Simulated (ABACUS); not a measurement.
# NiS: geometry relaxation (part 1 of 3)

NiS (P6₃/mmc, 4 atoms in the cell), computed with Kohn-Sham DFT of a periodic cell, revPBE with D2, PseudoDojo NC SR 0.4.1 PBE standard, spin-polarised (ABACUS 3.10.1).

The structure derives from an entry of the Crystallography Open Database. It belongs to a series of runs on one base structure; here: dispersion = D2.

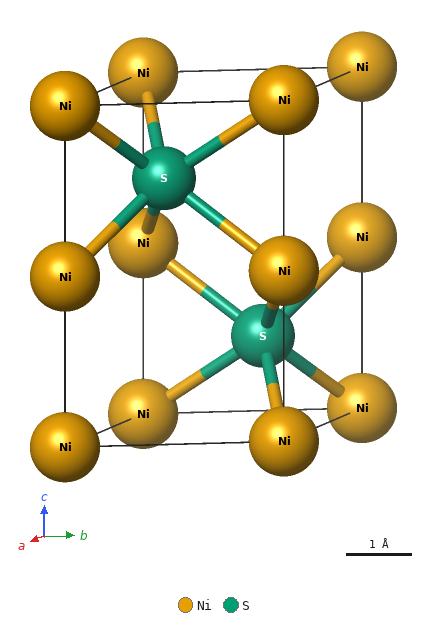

Figure 1. The starting structure (ball-and-stick view of the cell of the calculation, seen slightly off an axis). An atom can appear more than once, as a periodic image. Near neighbours in the periodic cell (some may lie outside the picture): Ni has 6 S at 2.39 Å; S has 6 Ni at 2.39 Å.

Results in brief:

```json
{"quantity": "outcome", "value": "converged"}
{"quantity": "space group (tolerance 0.01 Å)", "value": "P6₃/mmc (194)"}
{"quantity": "electrons treated", "value": "48"}
{"quantity": "free energy", "value": "−9737.3481 eV"}
{"quantity": "dispersion energy", "value": "−2.0689 eV"}
{"quantity": "Fermi energy", "value": "14.013 eV"}
{"quantity": "gap on the k-point mesh", "value": "none (metallic)"}
{"quantity": "net moment of the cell", "value": "0.00 μB"}
{"quantity": "integrated absolute moment", "value": "0.00 μB"}
{"quantity": "pressure", "value": "−0.16 GPa"}
{"quantity": "final volume", "value": "52.01 Å³"}
{"quantity": "largest force (length of the vector) at the end", "value": "under 0.001 eV/Å"}
{"quantity": "final cell", "value": "a = 3.387 Å, b = 3.387 Å, c = 5.234 Å, α = 90.00°, β = 90.00°, γ = 120.00°"}
{"quantity": "hardware", "value": "4 threads of Intel Xeon (Granite Rapids), 16 GiB of memory available, shared host"}
```

The input:
```python
"""Relaxation by an ASE optimiser with ABACUS as a small file-based calculator."""
import re
import subprocess
import numpy as np
from ase.calculators.calculator import Calculator, all_changes
from ase.filters import FrechetCellFilter
from ase.io import read
from ase.optimize import FIRE
from ase.stress import full_3x3_to_voigt_6_stress
from ase.units import Bohr, GPa

atoms = read("NiS.cif")
atoms = atoms[(-atoms.numbers).argsort(kind="stable")]  # ABACUS lists atoms element by element
pseudo = {'Ni': 'Ni.upf', 'S': 'S.upf'}
orbital = {}
magmoms = [1.0, 1.0, 0.0, 0.0]
kmesh = [6, 6, 4]
params = {
    'suffix': 'NiS',
    'calculation': 'scf',
    'basis_type': 'pw',
    'pseudo_dir': './',
    'symmetry': 1,
    'dft_functional': 'revpbe',
    'ecutwfc': 98,
    'pseudo_rcut': 7,
    'nspin': 2,
    'nbands': 30,
    'ks_solver': 'dav',
    'smearing_method': 'fd',
    'smearing_sigma': 0.00367493,
    'scf_thr': 1e-08,
    'scf_nmax': 100,
    'mixing_type': 'broyden',
    'mixing_beta': 0.4,
    'cal_force': 1,
    'cal_stress': 1,
    'vdw_method': 'd2',
    'vdw_s6': 1.25,
    'kpar': 4,
}


def write_input(atoms):
    symbols = atoms.get_chemical_symbols()
    elements = list(dict.fromkeys(symbols))
    lines = ["ATOMIC_SPECIES"] + [f"{e} {atoms.get_masses()[symbols.index(e)]:.4f} {pseudo[e]}" for e in elements]
    if orbital:
        lines += ["", "NUMERICAL_ORBITAL"] + [orbital[e] for e in elements]
    lines += ["", "LATTICE_CONSTANT", f"{1 / Bohr:.10f}", "", "LATTICE_VECTORS"]
    lines += [" ".join(f"{x:.10f}" for x in v) for v in atoms.cell]
    lines += ["", "ATOMIC_POSITIONS", "Direct"]
    for e in elements:
        lines += ["", e, "0.0", str(symbols.count(e))]
        for i, p in enumerate(atoms.get_scaled_positions(wrap=False)):
            if symbols[i] == e:
                mag = "" if magmoms is None else " mag " + " ".join(str(x) for x in (magmoms[i] if isinstance(magmoms[i], list) else [magmoms[i]]))
                lines.append(" ".join(f"{x:.10f}" for x in p) + " 1 1 1" + mag)
    open("STRU", "w").write("\n".join(lines) + "\n")
    open("KPT", "w").write("K_POINTS\n0\nGamma\n%d %d %d 0 0 0\n" % tuple(kmesh))
    open("INPUT", "w").write("INPUT_PARAMETERS\n" + "".join(f"{k:<20s}{v}\n" for k, v in params.items()))


class Abacus(Calculator):
    implemented_properties = ["energy", "free_energy", "forces", "stress"]

    def calculate(self, atoms=None, properties=("energy",), system_changes=all_changes):
        super().calculate(atoms, properties, system_changes)
        write_input(self.atoms)
        subprocess.run(['mpirun', '-np', '4', 'abacus'], check=True)
        log = open("OUT.NiS/running_scf.log").read()
        if "charge density convergence is achieved" not in log:
            raise RuntimeError("SCF not converged")
        rows = lambda title, n: np.array([l.split()[-3:] for l in log.split(title)[-1].split("\n")[2:2 + n]], float)
        energy = float(re.findall(r"FINAL_ETOT_IS (\S+)", log)[-1])
        stress = -rows("TOTAL-STRESS", 3) / 10 * GPa  # ABACUS prints kbar, compression positive
        self.results = dict(energy=energy, free_energy=energy, forces=rows("TOTAL-FORCE", len(self.atoms)), stress=full_3x3_to_voigt_6_stress(stress))


atoms.calc = Abacus()
opt = FIRE(FrechetCellFilter(atoms), logfile="opt.log", trajectory="relax.traj")
print("optimiser converged:", opt.run(fmax=0.03, steps=60))
```

File NiS.cif:
```
data_NiS
_cell_length_a 3.42500000
_cell_length_b 3.42500000
_cell_length_c 5.34000000
_cell_angle_alpha 90.00000000
_cell_angle_beta 90.00000000
_cell_angle_gamma 120.00000000
_space_group_name_H-M_alt 'P1'
_space_group_name_Hall 'P 1'
_space_group_IT_number 1
loop_
_space_group_symop_operation_xyz
'x,y,z'
loop_
_atom_site_label
_atom_site_type_symbol
_atom_site_symmetry_multiplicity
_atom_site_Wyckoff_symbol
_atom_site_fract_x
_atom_site_fract_y
_atom_site_fract_z
_atom_site_occupancy
Ni1 Ni 1 a 0.0000000000 0.0000000000 0.5000000000 1
Ni2 Ni 1 a 0.0000000000 0.0000000000 0.0000000000 1
S1 S 1 a 0.6666666667 0.3333333333 0.7500000000 1
S2 S 1 a 0.3333333333 0.6666666667 0.2500000000 1
```

File INPUT:
```
INPUT_PARAMETERS
suffix              NiS
calculation         scf
basis_type          pw
pseudo_dir          ./
symmetry            1
dft_functional      revpbe
ecutwfc             98
pseudo_rcut         7
nspin               2
nbands              30
ks_solver           dav
smearing_method     fd
smearing_sigma      0.00367493
scf_thr             1e-08
scf_nmax            100
mixing_type         broyden
mixing_beta         0.4
cal_force           1
cal_stress          1
vdw_method          d2
vdw_s6              1.25
kpar                4
```

File STRU:
```
ATOMIC_SPECIES
Ni 58.6934 Ni.upf
S 32.0600 S.upf

LATTICE_CONSTANT
1.8897261258

LATTICE_VECTORS
3.3872021084 -0.0000000000 0.0000000000
-1.6936010542 2.9334030736 0.0000000000
0.0000000000 0.0000000000 5.2340969027

ATOMIC_POSITIONS
Direct

Ni
0.0
2
0.0000000000 0.0000000000 0.5000000000 1 1 1 mag 1.0
0.0000000000 0.0000000000 0.0000000000 1 1 1 mag 1.0

S
0.0
2
0.6666666667 0.3333333333 0.7500000000 1 1 1 mag 0.0
0.3333333333 0.6666666667 0.2500000000 1 1 1 mag 0.0
```

File KPT:
```
K_POINTS
0
Gamma
6 6 4 0 0 0
```

Command:
```bash
OMP_NUM_THREADS=1 python run_abacus.py > log
```

Output:
```
ABACUS v3.10.1

               Atomic-orbital Based Ab-initio Computation at UStc

 ------------------------------------------------------------------------------------

 READING GENERAL INFORMATION
                           global_out_dir = OUT.NiS/
                           global_in_card = INPUT
                               pseudo_dir = ./
                              orbital_dir =
                                    DSIZE = 4
                                    GSIZE = 1

 READING UNITCELL INFORMATION
                                    ntype = 2
                  lattice constant (Bohr) = 1.88973
              lattice constant (Angstrom) = 1

 READING ATOM TYPE 1
                               atom label = Ni
                      L=0, number of zeta = 1
                      L=1, number of zeta = 1
                      L=2, number of zeta = 1
             number of atom for this type = 2
               magnetization of element 1 = 1

 READING ATOM TYPE 2
                               atom label = S
                      L=0, number of zeta = 1
                      L=1, number of zeta = 1
                      L=2, number of zeta = 1
             number of atom for this type = 2
               magnetization of element 2 = 0

                        TOTAL ATOM NUMBER = 4
DIRECT COORDINATES
    atom                   x                   y                   z     mag                  vx                  vy                  vz
taud_Ni1            0.0000000000        0.0000000000        0.5000000000  1.0000        0.0000000000        0.0000000000        0.0000000000
taud_Ni2            0.0000000000        0.0000000000        0.0000000000  1.0000        0.0000000000        0.0000000000        0.0000000000
taud_S1            0.6666666667        0.3333333333        0.7500000000  0.0000        0.0000000000        0.0000000000        0.0000000000
taud_S2            0.3333333333        0.6666666667        0.2500000000  0.0000        0.0000000000        0.0000000000        0.0000000000

                          Volume (Bohr^3) = 350.955
                             Volume (A^3) = 52.0061

 Lattice vectors: (Cartesian coordinate: in unit of a_0)
              +3.3872                  -0                  +0
              -1.6936             +2.9334                  +0
                   +0                  +0             +5.2341
 Reciprocal vectors: (Cartesian coordinate: in unit of 2 pi/a_0)
            +0.295229            +0.17045                  -0
                   +0           +0.340901                  -0
                   -0                  -0           +0.191055
 The esolver type has been set to : ksdft_pw

                PAO radial cut off (Bohr) = 7

 Read in pseudopotential file is Ni.upf
                     pseudopotential type = NC
          exchange-correlation functional = PBE
                 nonlocal core correction = 1
                        valence electrons = 18
                                     lmax = 2
                           number of zeta = 4
                     number of projectors = 6
                           L of projector = 0
                           L of projector = 0
                           L of projector = 1
                           L of projector = 1
                           L of projector = 2
                           L of projector = 2
 XC functional updated to : revpbe
          exchange-correlation functional = REVPBE
                PAO radial cut off (Bohr) = 7

 Read in pseudopotential file is S.upf
                     pseudopotential type = NC
          exchange-correlation functional = PBE
                 nonlocal core correction = 1
                        valence electrons = 6
                                     lmax = 2
                           number of zeta = 2
                     number of projectors = 6
                           L of projector = 0
                           L of projector = 0
                           L of projector = 1
                           L of projector = 1
                           L of projector = 2
                           L of projector = 2
 XC functional updated to : revpbe
          exchange-correlation functional = REVPBE
     initial pseudo atomic orbital number = 28
 The readin total magnetization is 2

 SETUP THE ELECTRONS NUMBER
            electron number of element Ni = 18
      total electron number of element Ni = 36
             electron number of element S = 6
       total electron number of element S = 12
            AUTOSET number of electrons:  = 48
                           occupied bands = 24
                                   NBANDS = 30
                                   NLOCAL = 36

%%%%%%%%%%%%%%%%%%%%%%%%%%%%%%%%%%%%%%%%%%%%%%%%%%%%%%%%%%%%%%%%%%%%%%%%%%%%%%%%%%%%%%%%%%%%%%%%%%%%%%%%%%
 Warning: the number of valence electrons in pseudopotential > 10 for Ni: [Ar] 3d8 4s2
 Pseudopotentials with additional electrons can yield (more) accurate outcomes, but may be less efficient.
 If you're confident that your chosen pseudopotential is appropriate, you can safely ignore this warning.
%%%%%%%%%%%%%%%%%%%%%%%%%%%%%%%%%%%%%%%%%%%%%%%%%%%%%%%%%%%%%%%%%%%%%%%%%%%%%%%%%%%%%%%%%%%%%%%%%%%%%%%%%%

 SETUP THE PLANE WAVE BASIS
 energy cutoff for charge/potential (unit:Ry) = 392
            fft grid for charge/potential = [ 45, 45, 64 ]
                        fft grid division = [ 1, 1, 1 ]
        big fft grid for charge/potential = [ 45, 45, 64 ]
                                     nbxx = 129600
                                     nrxx = 129600

 SETUP PLANE WAVES FOR CHARGE/POTENTIAL
                    number of plane waves = 45969
                         number of sticks = 1111

 PARALLEL PW FOR CHARGE/POTENTIAL
     PROC   COLUMNS(POT)             PW
        1           1111          45969
 --------------- sum -------------------
        1           1111          45969
                            number of |g| = 2118
                                  max |g| = 35.4546
                                  min |g| = 0

----------- Double Check Mixing Parameters Begin ------------
mixing_type: broyden
mixing_beta: 0.4
mixing_gg0: 1
mixing_gg0_min: 0.1
mixing_beta_mag: 1.6
mixing_gg0_mag: 0
mixing_ndim: 8
----------- Double Check Mixing Parameters End ------------

 LATTICE VECTORS: (CARTESIAN COORDINATE: IN UNIT OF A0)
              +3.3872                  -0                  +0
              -1.6936             +2.9334                  +0
                   +0                  +0             +5.2341
                       right hand lattice = 1
                                   NORM_A = 3.3872
                                   NORM_B = 3.3872
                                   NORM_C = 5.2341
                           ALPHA (DEGREE) = 90
                           BETA  (DEGREE) = 90
                           GAMMA (DEGREE) = 120

 The lattice vectors have been changed (STRU_SIMPLE.cif)

(for optimal symmetric configuration:)
                             BRAVAIS TYPE = 4
                     BRAVAIS LATTICE NAME = 04. Hexagonal cell
                                    ibrav = 4
                                    IBRAV = 4
                                  BRAVAIS = HEXAGONAL CELL
                       LATTICE CONSTANT A = 3.3872
                                C/A RATIO = 1.54526
Original cell was already a primitive cell.
                        ROTATION MATRICES = 24
              PURE POINT GROUP OPERATIONS = 12
                   SPACE GROUP OPERATIONS = 24
                                       C2 = 3
                                       C3 = 2
                                       C4 = 0
                                       C6 = 0
                                       S1 = 3
                                       S3 = 0
                                       S4 = 0
                                       S6 = 2
                              POINT GROUP = D_3d
                                       C2 = 7
                                       C3 = 2
                                       C4 = 0
                                       C6 = 2
                                       S1 = 7
                                       S3 = 2
                                       S4 = 0
                                       S6 = 2
               POINT GROUP IN SPACE GROUP = D_6h

 SETUP K-POINTS
                                    nspin = 2
                   Input type of k points = Monkhorst-Pack(Gamma)
                                   nkstot = 144
                       right hand lattice = 1
(for reciprocal lattice: )
                             BRAVAIS TYPE = 4
                     BRAVAIS LATTICE NAME = 04. Hexagonal cell
                                    ibrav = 4
                       right hand lattice = 1
(for k-lattice: )
                             BRAVAIS TYPE = 4
                     BRAVAIS LATTICE NAME = 04. Hexagonal cell
                                    ibrav = 4
                       right hand lattice = 1
                        ROTATION MATRICES = 24
                               nkstot_ibz = 21
K-POINTS REDUCTION ACCORDING TO SYMMETRY
     IBZ    DIRECT_X    DIRECT_Y    DIRECT_Z  WEIGHT  ibz2bz
       1  0.00000000  0.00000000  0.00000000  0.0069       0
       2 -0.16666667  0.16666667  0.00000000  0.0417       1
       3 -0.33333333  0.33333333  0.00000000  0.0417       2
       4  0.50000000  0.50000000  0.00000000  0.0208       3
       5 -0.16666667  0.33333333  0.00000000  0.0417       7
       6  0.50000000  0.33333333  0.00000000  0.0833       8
       7  0.33333333  0.33333333  0.00000000  0.0139      14
       8  0.00000000  0.00000000  0.25000000  0.0139      36
       9 -0.16666667  0.16666667  0.25000000  0.0833      37
      10 -0.33333333  0.33333333  0.25000000  0.0833      38
      11  0.50000000  0.50000000  0.25000000  0.0417      39
      12 -0.16666667  0.33333333  0.25000000  0.0833      43
      13  0.50000000  0.33333333  0.25000000  0.1667      44
      14  0.33333333  0.33333333  0.25000000  0.0278      50
      15  0.00000000  0.00000000  0.50000000  0.0069      72
      16 -0.16666667  0.16666667  0.50000000  0.0417      73
      17 -0.33333333  0.33333333  0.50000000  0.0417      74
      18  0.50000000  0.50000000  0.50000000  0.0208      75
      19 -0.16666667  0.33333333  0.50000000  0.0417      79
      20  0.50000000  0.33333333  0.50000000  0.0833      80
      21  0.33333333  0.33333333  0.50000000  0.0139      86

                               nkstot now = 21
[... K-POINTS DIRECT COORDINATES: 21 rows ...]

           k-point number in this process = 6
       minimum distributed K point number = 5
[... stars of the k points ...]
                             nks(nspin=2) = 12
                          nkstot(nspin=2) = 42

[... K-POINTS CARTESIAN COORDINATES: 12 rows ...]

[... K-POINTS DIRECT COORDINATES: 12 rows ...]

 SETUP PLANE WAVES FOR WAVE FUNCTIONS
     energy cutoff for wavefunc (unit:Ry) = 98
              fft grid for wave functions = [ 45, 45, 64 ]
                    number of plane waves = 7583
                         number of sticks = 337
```
